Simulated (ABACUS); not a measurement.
**Geometry relaxation, with input and output: InAs (part 2 of 2)**

The same run, continued: InAs (F-43m, 2 atoms in the cell); Kohn-Sham DFT of a periodic cell, OLYP, PseudoDojo NC SR 0.4.1 PBE standard, no spin polarisation (ABACUS 3.10.1); cutoff 1142.88 eV, 6×6×6 k-mesh, fermi-dirac of 0.05 eV. The structure derives from an entry of the Crystallography Open Database.

Geometry of the input (Å; fractional positions):
```
0.0000  3.0180  3.0180
3.0180  0.0000  3.0180
3.0180  3.0180  0.0000
In 0.0000  0.0000  0.0000
As 0.7500  0.7500  0.7500
```

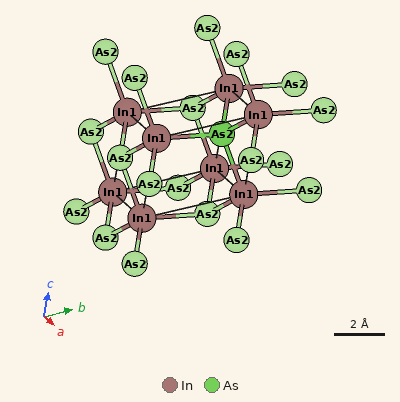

Figure 1. The geometry at step 1 of the log (ball-and-stick view of the cell of the calculation, seen slightly off an axis; neighbours outside the cell are drawn fainter; atoms are numbered from 1 in the order of the input).

**The program's output, continued**
```
 PW ALGORITHM --------------- ION=   1  ELEC=   5--------------------------------

 Density error is 2.68130745262e-06
                          Error Threshold = 1.13777713392e-07
----------------------------------------------------------
     Energy           Rydberg                 eV
----------------------------------------------------------
 E_KohnSham     -346.4993266690      -4714.3651958622
 E_Harris       -346.4869941466      -4714.1974032868
 E_Fermi        0.6280266897         8.5447414763
----------------------------------------------------------

 PW ALGORITHM --------------- ION=   1  ELEC=   6--------------------------------

 Density error is 1.8107070766e-07
                          Error Threshold = 9.57609804509e-09
----------------------------------------------------------
     Energy           Rydberg                 eV
----------------------------------------------------------
 E_KohnSham     -346.4993333428      -4714.3652866641
 E_Harris       -346.4963517916      -4714.3247205780
 E_Fermi        0.6284995347         8.5511748617
----------------------------------------------------------

 PW ALGORITHM --------------- ION=   1  ELEC=   7--------------------------------

 Density error is 5.14172114381e-09
                          Error Threshold = 6.46681098785e-10
----------------------------------------------------------
     Energy           Rydberg                 eV
----------------------------------------------------------
 E_KohnSham     -346.4993342239      -4714.3652986519
 E_KS(sigma->0) -346.4993070323      -4714.3649286913
 E_Harris       -346.4994256344      -4714.3665423557
 E_band         -22.4321581452       -305.2051692112
 E_one_elec     -176.7643695682      -2405.0026295052
 E_Hartree      105.3404503549       1433.2303547133
 E_xc           -89.2855302189       -1214.7919599288
 E_Ewald        -185.7898304086      -2527.8003240101
 E_entropy(-TS) -0.0000543832        -0.0007399210
 E_descf        0.0000000000         0.0000000000
 E_exx          0.0000000000         0.0000000000
 E_Fermi        0.6286504810         8.5532285927
----------------------------------------------------------

 charge density convergence is achieved
 final etot is -4714.3652987 eV
 EFERMI = 8.5532285927 eV

 STATE ENERGY(eV) AND OCCUPATIONS    NSPIN == 1
[... levels at 4 further k points ...]

------------------------------------------------------------------------------------------
 TOTAL-FORCE (eV/Angstrom)
------------------------------------------------------------------------------------------
                       In1         0.0000000000         0.0000000000         0.0000000000
                       As1         0.0000000000         0.0000000000         0.0000000000
------------------------------------------------------------------------------------------

----------------------------------------------------------------
 TOTAL-STRESS (KBAR)
----------------------------------------------------------------
        58.8735188184         0.0000000000         0.0000000000
         0.0000000000        58.8735188184        -0.0000000000
         0.0000000000        -0.0000000000        58.8735188184
----------------------------------------------------------------
 TOTAL-PRESSURE: 58.873519 KBAR

 Largest gradient in force is 0.000000 eV/A.
 Threshold is 0.020000 eV/A.

 Largest gradient in stress is 58.873519 kbar.
 Threshold is 0.500000 kbar.

 Relaxation is not converged yet!
CARTESIAN COORDINATES ( UNIT =       1.889726124600 Bohr ).
    atom                   x                   y                   z     mag                  vx                  vy                  vz
tauc_In1            0.0000000000        0.0000000000        0.0000000000  0.0000        0.0000000000        0.0000000000        0.0000000000
tauc_As1            4.7556375300        4.7556375300        4.7556375300  0.0000        0.0000000000        0.0000000000        0.0000000000

                          Volume (Bohr^3) = 430.109521
                             Volume (A^3) = 63.735579

 Lattice vectors: (Cartesian coordinate: in unit of a_0)
            -0.000000           +3.170425           +3.170425
            +3.170425           +0.000000           +3.170425
            +3.170425           +3.170425           +0.000000
 Reciprocal vectors: (Cartesian coordinate: in unit of 2 pi/a_0)
            -0.157708           +0.157708           +0.157708
            +0.157708           -0.157708           +0.157708
            +0.157708           +0.157708           -0.157708

 -------------------------------------------
 STEP OF RELAXATION : 2
 -------------------------------------------

[... set-up of the moved cell ...]

 PW ALGORITHM --------------- ION=   2  ELEC=   1--------------------------------
 Notice: Threshold on eigenvalues was too large.
 hsover_error=0.280000 > DRHO=0.000899
 Origin diag ethr = 0.010000
 New diag ethr = 0.000003

 Density error is 0.000149496260
                          Error Threshold = 0.000003212223
----------------------------------------------------------
     Energy           Rydberg                 eV
----------------------------------------------------------
 E_KohnSham     -346.5055969727      -4714.4505077206
 E_Harris       -346.5457848108      -4714.9972913087
 E_Fermi        0.4903245120         6.6712072317
----------------------------------------------------------

[... 4 further cycles ...]
 PW ALGORITHM --------------- ION=   2  ELEC=   6--------------------------------

 Density error is 0.000000000877
                          Error Threshold = 0.000000000136
----------------------------------------------------------
     Energy           Rydberg                 eV
----------------------------------------------------------
 E_KohnSham     -346.5056689680      -4714.4514872661
 E_KS(sigma->0) -346.5056300962      -4714.4509583886
 E_Harris       -346.5059024551      -4714.4546640220
 E_band         -25.7150233194       -349.8708413472
 E_one_elec     -191.4148706725      -2604.3329230795
 E_Hartree      110.9307411144       1509.2901625189
 E_xc           -89.1638780182       -1213.1367968249
 E_Ewald        -176.8575836481      -2406.2708721256
 E_entropy(-TS) -0.0000777435        -0.0010577549
 E_descf        0.0000000000         0.0000000000
 E_exx          0.0000000000         0.0000000000
 E_Fermi        0.4884051564         6.6450930591
----------------------------------------------------------

 charge density convergence is achieved
 final etot is -4714.45148726610 eV
 EFERMI = 6.64509305909 eV

 STATE ENERGY(eV) AND OCCUPATIONS    NSPIN == 1
[... levels at 4 further k points ...]

------------------------------------------------------------------------------------------
 TOTAL-FORCE (eV/Angstrom)
------------------------------------------------------------------------------------------
                       In1         0.0000000000         0.0000000000         0.0000000000
                       As1         0.0000000000         0.0000000000         0.0000000000
------------------------------------------------------------------------------------------

----------------------------------------------------------------
 TOTAL-STRESS (KBAR)
----------------------------------------------------------------
       -19.8329372236         0.0000000000        -0.0000000000
        -0.0000000000       -19.8329372236         0.0000000000
        -0.0000000000         0.0000000000       -19.8329372236
----------------------------------------------------------------
 TOTAL-PRESSURE: -19.832937 KBAR

 Largest gradient in force is 0.000000 eV/A.
 Threshold is 0.020000 eV/A.

 Largest gradient in stress is 19.832937 kbar.
 Threshold is 0.500000 kbar.

 Relaxation is not converged yet!
CARTESIAN COORDINATES ( UNIT =       1.889726124600 Bohr ).
    atom                   x                   y                   z     mag                  vx                  vy                  vz
tauc_In1            0.0000000000        0.0000000000        0.0000000000  0.0000        0.0000000000        0.0000000000        0.0000000000
tauc_As1            4.6866091681        4.6866091681        4.6866091681  0.0000        0.0000000000        0.0000000000        0.0000000000

                          Volume (Bohr^3) = 411.650866
                             Volume (A^3) = 61.000292

 Lattice vectors: (Cartesian coordinate: in unit of a_0)
            -0.000000           +3.124406           +3.124406
            +3.124406           -0.000000           +3.124406
            +3.124406           +3.124406           -0.000000
 Reciprocal vectors: (Cartesian coordinate: in unit of 2 pi/a_0)
            -0.160030           +0.160030           +0.160030
            +0.160030           -0.160030           +0.160030
            +0.160030           +0.160030           -0.160030

 -------------------------------------------
 STEP OF RELAXATION : 3
 -------------------------------------------

[... set-up of the moved cell ...]

 PW ALGORITHM --------------- ION=   3  ELEC=   1--------------------------------
 Notice: Threshold on eigenvalues was too large.
 hsover_error=0.280000 > DRHO=0.000381
 Origin diag ethr = 0.010000
 New diag ethr = 0.000001

 Density error is 0.000226230967
                          Error Threshold = 0.000001360843
----------------------------------------------------------
     Energy           Rydberg                 eV
----------------------------------------------------------
 E_KohnSham     -346.5067884339      -4714.4667183822
 E_Harris       -346.4514080086      -4713.7132290393
 E_Fermi        0.5235388192         7.1231110657
----------------------------------------------------------

[... 4 further cycles ...]
 PW ALGORITHM --------------- ION=   3  ELEC=   6--------------------------------

 Density error is 0.000000001728
                          Error Threshold = 0.000000000211
----------------------------------------------------------
     Energy           Rydberg                 eV
----------------------------------------------------------
 E_KohnSham     -346.5069205847      -4714.4685163848
 E_KS(sigma->0) -346.5068833011      -4714.4680091164
 E_Harris       -346.5065678918      -4714.4637177527
 E_band         -24.7814394735       -337.1687814819
 E_one_elec     -187.1257644366      -2545.9766389440
 E_Hartree      109.2794794070       1486.8235944088
 E_xc           -89.1980685791       -1213.6019832705
 E_Ewald        -179.4624924089      -2441.7124740422
 E_entropy(-TS) -0.0000745671        -0.0010145369
 E_descf        0.0000000000         0.0000000000
 E_exx          0.0000000000         0.0000000000
 E_Fermi        0.5259467302         7.1558723758
----------------------------------------------------------

 charge density convergence is achieved
 final etot is -4714.46851638482 eV
 EFERMI = 7.15587237578 eV

 STATE ENERGY(eV) AND OCCUPATIONS    NSPIN == 1
 1/4 kpoint (Cartesian) = 0.00000 0.00000 0.00000 (4909 pws)
       1     -28.453709       0.009259
       2     -28.453709       0.009259
       3     -28.453709       0.009259
       4     -28.449580       0.009259
       5     -28.449580       0.009259
       6      -7.442761       0.009259
       7      -7.442761       0.009259
       8      -7.442761       0.009259
       9      -7.361542       0.009259
      10      -7.361542       0.009259
      11      -4.042436       0.009259
      12       6.727881       0.009257
      13       7.117868       0.006309
      14       7.117868       0.006309
      15       7.117868       0.006309
      16      11.074891       0.000000
      17      11.074891       0.000000
      18      11.074891       0.000000

 2/4 kpoint (Cartesian) = 0.02667 0.02667 0.02667 (4834 pws)
       1     -28.453678       0.074074
       2     -28.453614       0.074074
       3     -28.453614       0.074074
       4     -28.449454       0.074074
       5     -28.449454       0.074074
       6      -7.460035       0.074074
       7      -7.436429       0.074074
       8      -7.436429       0.074074
       9      -7.361349       0.074074
      10      -7.361349       0.074074
      11      -3.814286       0.074074
      12       4.742691       0.074074
      13       6.858134       0.073882
      14       6.858134       0.073882
      15       8.269035       0.000000
      16      11.467461       0.000000
      17      11.467461       0.000000
      18      11.506246       0.000000

 3/4 kpoint (Cartesian) = 0.05334 0.05334 0.05334 (4813 pws)
       1     -28.453597       0.074074
       2     -28.453530       0.074074
       3     -28.453530       0.074074
       4     -28.449365       0.074074
       5     -28.449365       0.074074
       6      -7.493282       0.074074
       7      -7.426021       0.074074
       8      -7.426021       0.074074
       9      -7.358614       0.074074
      10      -7.358614       0.074074
      11      -3.256066       0.074074
      12       2.802255       0.074074
      13       6.449378       0.074074
      14       6.449378       0.074074
      15       8.258689       0.000000
      16      11.860250       0.000000
      17      11.860250       0.000000
      18      13.304127       0.000000

 4/4 kpoint (Cartesian) = 0.08002 0.08002 0.08002 (4850 pws)
       1     -28.453656       0.037037
       2     -28.453519       0.037037
       3     -28.453519       0.037037
       4     -28.449389       0.037037
       5     -28.449389       0.037037
       6      -7.509335       0.037037
       7      -7.422230       0.037037
       8      -7.422230       0.037037
       9      -7.355785       0.037037
      10      -7.355785       0.037037
      11      -2.888911       0.037037
      12       1.943828       0.037037
      13       6.279454       0.037037
      14       6.279454       0.037037
      15       8.134044       0.000000
      16      11.872926       0.000000
      17      11.872926       0.000000
      18      14.406726       0.000000

------------------------------------------------------------------------------------------
 TOTAL-FORCE (eV/Angstrom)
------------------------------------------------------------------------------------------
                       In1         0.0000000000         0.0000000000         0.0000000000
                       As1         0.0000000000         0.0000000000         0.0000000000
------------------------------------------------------------------------------------------

----------------------------------------------------------------
 TOTAL-STRESS (KBAR)
----------------------------------------------------------------
         0.3134128508         0.0000000000        -0.0000000000
         0.0000000000         0.3134128508        -0.0000000000
         0.0000000000        -0.0000000000         0.3134128508
----------------------------------------------------------------
 TOTAL-PRESSURE: 0.313413 KBAR

 Largest gradient in force is 0.000000 eV/A.
 Threshold is 0.020000 eV/A.

 Largest gradient in stress is 0.313413 kbar.
 Threshold is 0.500000 kbar.

 Relaxation is converged!

 --------------------------------------------
 !FINAL_ETOT_IS -4714.4685163848162119 eV
 --------------------------------------------
```

**Trajectory as extended XYZ (Å, eV, eV/Å), 3 frames, from step=0 to step=2**
```
2
Lattice="0.0000 3.0180 3.0180 3.0180 0.0000 3.0180 3.0180 3.0180 0.0000" Properties=species:S:1:pos:R:3:forces:R:3 step=0 energy=-4714.36530 pressure_GPa=5.89
In    0.0000    0.0000    0.0000    0.0000   0.0000   0.0000
As    4.5270    4.5270    4.5270    0.0000   0.0000   0.0000
2
Lattice="-0.0000 3.1704 3.1704 3.1704 0.0000 3.1704 3.1704 3.1704 0.0000" Properties=species:S:1:pos:R:3:forces:R:3 step=1 energy=-4714.45149 pressure_GPa=-1.98
In    0.0000    0.0000    0.0000    0.0000   0.0000   0.0000
As    4.7556    4.7556    4.7556    0.0000   0.0000   0.0000
2
Lattice="-0.0000 3.1244 3.1244 3.1244 -0.0000 3.1244 3.1244 3.1244 -0.0000" Properties=species:S:1:pos:R:3:forces:R:3 step=2 energy=-4714.46852 pressure_GPa=0.03
In    0.0000    0.0000    0.0000    0.0000   0.0000   0.0000
As    4.6866    4.6866    4.6866    0.0000   0.0000   0.0000
```

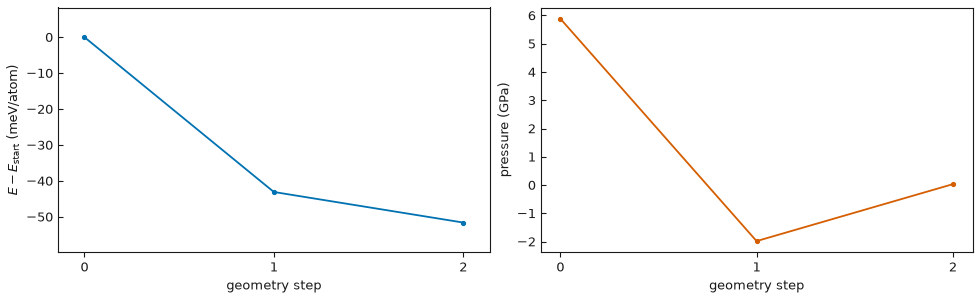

Figure 2. Progress of the relaxation, step by step (steps are counted from 0).

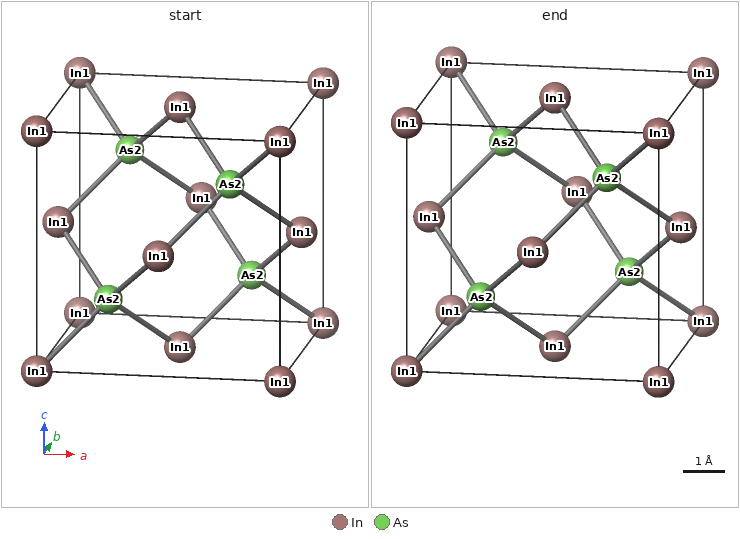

Figure 3. Before (left) and after (right) the relaxation, at one scale (ball-and-stick view of the cell 4 times as large as that of the calculation, set on its symmetry axes, seen slightly off an axis). After 2 geometry steps the energy has fallen by 51.6 meV per atom. All forces vanish by symmetry, so only the cell relaxes. Pressure: 5.89 GPa at the start and 0.03 GPa at the end. The atoms keep their places relative to the cell (all moves are under 0.005 Å). The drawn cell changes as follows: a = b = c 6.036 → 6.249 Å (+3.5 %); the volume changes by +11.0 %. Distances before and after: In1–As2 2.614 → 2.706 Å. The space group stays F-43m (No. 216). (Atoms are counted from 1 in the order of the input.)

Launch command: `OMP_NUM_THREADS=1 mpirun -np 4 abacus > log`.
